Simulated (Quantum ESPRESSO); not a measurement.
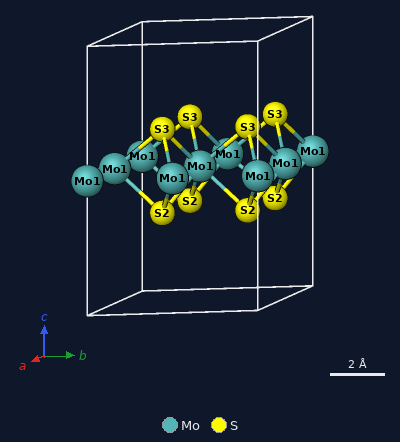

Figure 1. The input geometry (ball-and-stick view of the 2 × 2 repeat of the cell, with the vacuum cut short, seen slightly off an axis; atoms are numbered from 1 in the order of the input). An atom can appear more than once, as a periodic image. Near neighbours in the periodic cell (some may lie outside the picture): Mo has 6 S at 2.45 Å; S has 3 Mo at 2.45 Å.

## Single-point calculation of MoS2 (part 1 of 2)

MoS2 (P-6m2, 3 atoms in the cell), computed with Kohn-Sham DFT of a periodic cell, r2SCAN, SG15 PBE 1.2, no spin polarisation (Quantum ESPRESSO 7.5).

The structure derives from a Materials Project entry. The volume is scaled by 1.06.

**The program's output**
```
This program is part of the open-source Quantum ESPRESSO suite
     for quantum simulation of materials; please cite
         "P. Giannozzi et al., J. Phys.:Condens. Matter 21 395502 (2009);
         "P. Giannozzi et al., J. Phys.:Condens. Matter 29 465901 (2017);
         "P. Giannozzi et al., J. Chem. Phys. 152 154105 (2020);
          URL
     in publications or presentations arising from this work. More details at

     IMPORTANT: XC functional enforced from input :
     Exchange-correlation= R2SCAN
                           (   0   0   0   0   0 497 498)
     Any further DFT definition will be discarded
     Please, verify this is what you really want

     K-points division:     npool     =       2
     Subspace diagonalization in iterative solution of the eigenvalue problem:
     a serial algorithm will be used

     --------------------
     sticks:   dense  smooth     PW     G-vecs:    dense   smooth      PW
     Min         366     366    110                43118    43118    7192
     Max         367     367    113                43123    43123    7193
     Sum         733     733    223                86241    86241   14385

     Using Slab Decomposition

     bravais-lattice index     =            0
     lattice parameter (alat)  =       6.1351  a.u.
     unit-cell volume          =    1088.7482 (a.u.)^3
     number of atoms/cell      =            3
     number of atomic types    =            2
     number of electrons       =        26.00
     number of Kohn-Sham states=           20
     kinetic-energy cutoff     =      70.0000  Ry
     charge density cutoff     =     280.0000  Ry
     scf convergence threshold =      1.0E-08
     mixing beta               =       0.5000
     number of iterations used =            8  plain     mixing
     Exchange-correlation= R2SCAN
                           (   0   0   0   0   0 497 498)

     celldm(1)=   6.135139  celldm(2)=   0.000000  celldm(3)=   0.000000
     celldm(4)=   0.000000  celldm(5)=   0.000000  celldm(6)=   0.000000

     crystal axes: (cart. coord. in units of alat)
               a(1) = (   1.000000   0.000000   0.000000 )
               a(2) = (  -0.500000   0.866025   0.000000 )
               a(3) = (   0.000000   0.000000   5.444068 )

     reciprocal axes: (cart. coord. in units 2 pi/alat)
               b(1) = (  1.000000  0.577350 -0.000000 )
               b(2) = (  0.000000  1.154701  0.000000 )
               b(3) = (  0.000000 -0.000000  0.183686 )

     PseudoPot. # 1 for Mo read from file:
     Mo_ONCV_PBE-1.2.upf
     Pseudo is Norm-conserving, Zval = 14.0
     Generated using ONCVPSP code by D. R. Hamann
     Using radial grid of  602 points,  6 beta functions with:
                l(1) =   0
                l(2) =   0
                l(3) =   1
                l(4) =   1
                l(5) =   2
                l(6) =   2

     PseudoPot. # 2 for S  read from file:
     S_ONCV_PBE-1.2.upf
     Pseudo is Norm-conserving, Zval =  6.0
     Generated using ONCVPSP code by D. R. Hamann
     Using radial grid of  602 points,  4 beta functions with:
                l(1) =   0
                l(2) =   0
                l(3) =   1
                l(4) =   1

     atomic species   valence    mass     pseudopotential
     Mo               14.00    95.95000     Mo( 1.00)
     S                 6.00    32.06000     S ( 1.00)

     No symmetry found

   Cartesian axes

     site n.     atom                  positions (alat units)
         1        Mo     tau(   1) = (   0.0000000   0.0000000   0.0000000  )
         2        S      tau(   2) = (  -0.0000000   0.5773503   4.9568624  )
         3        S      tau(   3) = (  -0.0000000   0.5773503   0.4872059  )

     number of k points=    25  Fermi-Dirac smearing, width (Ry)=  0.0037
                       cart. coord. in units 2pi/alat
        k(    1) = (   0.0000000   0.0000000   0.0000000), wk =   0.0408163
        k(    2) = (   0.0000000   0.1649572   0.0000000), wk =   0.0816327
        k(    3) = (   0.0000000   0.3299144   0.0000000), wk =   0.0816327
        k(    4) = (   0.0000000   0.4948717   0.0000000), wk =   0.0816327
        k(    5) = (   0.1428571   0.0824786   0.0000000), wk =   0.0816327
        k(    6) = (   0.1428571   0.2474358   0.0000000), wk =   0.0816327
        k(    7) = (   0.1428571   0.4123930   0.0000000), wk =   0.0816327
        k(    8) = (   0.1428571   0.5773503   0.0000000), wk =   0.0816327
        k(    9) = (   0.1428571  -0.4123930   0.0000000), wk =   0.0816327
        k(   10) = (   0.1428571  -0.2474358   0.0000000), wk =   0.0816327
        k(   11) = (   0.1428571  -0.0824786   0.0000000), wk =   0.0816327
        k(   12) = (   0.2857143   0.1649572   0.0000000), wk =   0.0816327
        k(   13) = (   0.2857143   0.3299144   0.0000000), wk =   0.0816327
        k(   14) = (   0.2857143   0.4948717   0.0000000), wk =   0.0816327
        k(   15) = (   0.2857143   0.6598289   0.0000000), wk =   0.0816327
        k(   16) = (   0.2857143  -0.3299144   0.0000000), wk =   0.0816327
        k(   17) = (   0.2857143  -0.1649572   0.0000000), wk =   0.0816327
        k(   18) = (   0.2857143  -0.0000000   0.0000000), wk =   0.0816327
        k(   19) = (   0.4285714   0.2474358   0.0000000), wk =   0.0816327
        k(   20) = (   0.4285714   0.4123930   0.0000000), wk =   0.0816327
        k(   21) = (   0.4285714   0.5773503   0.0000000), wk =   0.0816327
        k(   22) = (   0.4285714   0.7423075   0.0000000), wk =   0.0816327
        k(   23) = (   0.4285714  -0.2474358   0.0000000), wk =   0.0816327
        k(   24) = (   0.4285714  -0.0824786   0.0000000), wk =   0.0816327
        k(   25) = (   0.4285714   0.0824786   0.0000000), wk =   0.0816327

     Dense  grid:    86241 G-vectors     FFT dimensions: (  36,  36, 180)

     WARNING: libxc functional with ID  497 depends
      on external parameters: check the user_guide of
      QE if you need to modify them or to check their
      default values.

     WARNING: libxc functional with ID  498 depends
      on external parameters: check the user_guide of
      QE if you need to modify them or to check their
      default values.

     Initial potential from superposition of free atoms

     starting charge      25.8886, renormalised to      26.0000

     negative rho (up,down):  2.874E-04 0.000E+00
     Starting wfcs are random

     Self-consistent Calculation

     iteration #  1     ecut=    70.00 Ry     beta= 0.50
     Davidson diagonalization with overlap
     ethr =  1.00E-02,  avg # of iterations = 49.9

     total energy              =    1769.72342356 Ry
     estimated scf accuracy    <   17953.20823869 Ry

     iteration #  2     ecut=    70.00 Ry     beta= 0.50
     Davidson diagonalization with overlap
     c_bands:  3 eigenvalues not converged
     ethr =  1.00E-02,  avg # of iterations = 32.4

     total energy              =    -268.86658788 Ry
     estimated scf accuracy    <    4842.38646473 Ry

     iteration #  3     ecut=    70.00 Ry     beta= 0.50
     Davidson diagonalization with overlap
     ethr =  1.00E-02,  avg # of iterations =  7.3

     total energy              =    -223.79731762 Ry
     estimated scf accuracy    <    2051.84848652 Ry

     iteration #  4     ecut=    70.00 Ry     beta= 0.50
     Davidson diagonalization with overlap
     ethr =  1.00E-02,  avg # of iterations =  5.4

     total energy              =    -212.81855892 Ry
     estimated scf accuracy    <    1144.21177051 Ry

     iteration #  5     ecut=    70.00 Ry     beta= 0.50
     Davidson diagonalization with overlap
     ethr =  1.00E-02,  avg # of iterations =  1.9

     total energy              =    -178.52903937 Ry
     estimated scf accuracy    <     830.71797148 Ry

     iteration #  6     ecut=    70.00 Ry     beta= 0.50
     Davidson diagonalization with overlap
     ethr =  1.00E-02,  avg # of iterations =  5.1

     total energy              =    -187.76639330 Ry
     estimated scf accuracy    <     213.05071210 Ry

     iteration #  7     ecut=    70.00 Ry     beta= 0.50
     Davidson diagonalization with overlap
     ethr =  1.00E-02,  avg # of iterations =  2.0

     total energy              =    -184.70520073 Ry
     estimated scf accuracy    <     291.47043933 Ry

     iteration #  8     ecut=    70.00 Ry     beta= 0.50
     Davidson diagonalization with overlap
     ethr =  1.00E-02,  avg # of iterations =  1.0

     negative rho (up,down):  2.199E-04 0.000E+00

     total energy              =    -178.10436813 Ry
     estimated scf accuracy    <     197.15535767 Ry

     iteration #  9     ecut=    70.00 Ry     beta= 0.50
     Davidson diagonalization with overlap
     ethr =  1.00E-02,  avg # of iterations =  4.9

     negative rho (up,down):  3.492E-02 0.000E+00

     total energy              =    -180.37477129 Ry
     estimated scf accuracy    <      15.43667827 Ry

     iteration # 10     ecut=    70.00 Ry     beta= 0.50
     Davidson diagonalization with overlap
     ethr =  1.00E-02,  avg # of iterations =  5.3

     negative rho (up,down):  7.479E-02 0.000E+00

     total energy              =    -182.62570336 Ry
     estimated scf accuracy    <      29.08414485 Ry

     iteration # 11     ecut=    70.00 Ry     beta= 0.50
     Davidson diagonalization with overlap
     ethr =  1.00E-02,  avg # of iterations =  4.9

     negative rho (up,down):  6.792E-02 0.000E+00

     total energy              =    -174.54668123 Ry
     estimated scf accuracy    <     131.09067388 Ry

     iteration # 12     ecut=    70.00 Ry     beta= 0.50
     Davidson diagonalization with overlap
     ethr =  1.00E-02,  avg # of iterations =  8.1

     negative rho (up,down):  2.188E-01 0.000E+00

     total energy              =    -178.31463599 Ry
     estimated scf accuracy    <       8.58004488 Ry

     iteration # 13     ecut=    70.00 Ry     beta= 0.50
     Davidson diagonalization with overlap
     ethr =  1.00E-02,  avg # of iterations =  3.7

     negative rho (up,down):  4.439E-01 0.000E+00

     total energy              =    -178.25104960 Ry
     estimated scf accuracy    <      10.51979716 Ry

     iteration # 14     ecut=    70.00 Ry     beta= 0.50
     Davidson diagonalization with overlap
     ethr =  1.00E-02,  avg # of iterations =  1.5

     negative rho (up,down):  6.196E-01 0.000E+00

     total energy              =    -177.97552023 Ry
     estimated scf accuracy    <       4.24733444 Ry

     iteration # 15     ecut=    70.00 Ry     beta= 0.50
     Davidson diagonalization with overlap
     ethr =  1.00E-02,  avg # of iterations =  2.2

     negative rho (up,down):  5.901E-01 0.000E+00

     total energy              =    -178.34868854 Ry
     estimated scf accuracy    <      30.63383475 Ry

     iteration # 16     ecut=    70.00 Ry     beta= 0.50
     Davidson diagonalization with overlap
     ethr =  1.00E-02,  avg # of iterations =  1.7

     negative rho (up,down):  6.809E-01 0.000E+00

     total energy              =    -178.50932355 Ry
     estimated scf accuracy    <      15.46593151 Ry

     iteration # 17     ecut=    70.00 Ry     beta= 0.50
     Davidson diagonalization with overlap
     ethr =  1.00E-02,  avg # of iterations =  1.3

     negative rho (up,down):  7.906E-01 0.000E+00

     total energy              =    -178.89704296 Ry
     estimated scf accuracy    <      14.29636115 Ry

     iteration # 18     ecut=    70.00 Ry     beta= 0.50
     Davidson diagonalization with overlap
     ethr =  1.00E-02,  avg # of iterations =  1.0

     negative rho (up,down):  4.107E-01 0.000E+00

     total energy              =    -177.37147713 Ry
     estimated scf accuracy    <      19.86111973 Ry

     iteration # 19     ecut=    70.00 Ry     beta= 0.50
     Davidson diagonalization with overlap
     ethr =  1.00E-02,  avg # of iterations =  1.3

     negative rho (up,down):  2.693E-01 0.000E+00

     total energy              =    -178.14072235 Ry
     estimated scf accuracy    <       0.46406822 Ry

     iteration # 20     ecut=    70.00 Ry     beta= 0.50
     Davidson diagonalization with overlap
     ethr =  1.78E-03,  avg # of iterations =  5.8

     negative rho (up,down):  1.546E-01 0.000E+00

     total energy              =    -178.26422977 Ry
     estimated scf accuracy    <       0.23862107 Ry

     iteration # 21     ecut=    70.00 Ry     beta= 0.50
     Davidson diagonalization with overlap
     ethr =  9.18E-04,  avg # of iterations =  5.2

     negative rho (up,down):  1.332E-01 0.000E+00

     total energy              =    -178.29207106 Ry
     estimated scf accuracy    <       0.06533227 Ry

     iteration # 22     ecut=    70.00 Ry     beta= 0.50
     Davidson diagonalization with overlap
     ethr =  2.51E-04,  avg # of iterations =  5.7

     negative rho (up,down):  1.199E-01 0.000E+00

     total energy              =    -178.29578338 Ry
     estimated scf accuracy    <       0.03766355 Ry

     iteration # 23     ecut=    70.00 Ry     beta= 0.50
     Davidson diagonalization with overlap
     ethr =  1.45E-04,  avg # of iterations =  4.5

     negative rho (up,down):  1.002E-01 0.000E+00

     total energy              =    -178.29580122 Ry
     estimated scf accuracy    <       0.02731677 Ry

     iteration # 24     ecut=    70.00 Ry     beta= 0.50
     Davidson diagonalization with overlap
     ethr =  1.05E-04,  avg # of iterations =  6.1

     negative rho (up,down):  9.779E-02 0.000E+00

     total energy              =    -178.29916571 Ry
     estimated scf accuracy    <       0.01681796 Ry

     iteration # 25     ecut=    70.00 Ry     beta= 0.50
     Davidson diagonalization with overlap
     ethr =  6.47E-05,  avg # of iterations =  2.0

     negative rho (up,down):  8.393E-02 0.000E+00

     total energy              =    -178.29529327 Ry
     estimated scf accuracy    <       0.01690988 Ry

     iteration # 26     ecut=    70.00 Ry     beta= 0.50
     Davidson diagonalization with overlap
     ethr =  6.47E-05,  avg # of iterations =  4.8

     negative rho (up,down):  6.198E-02 0.000E+00
```

Cost: a run of the r2SCAN single point behind this (3 atoms in its input) took 6.5 min of wall time on 4 MPI ranks of Arm Neoverse V2. The command was `OMP_NUM_THREADS=1 mpirun -n 4 pw.x -nk 2 -in pw.in > pw.out`. The host was shared, so the time is rough.
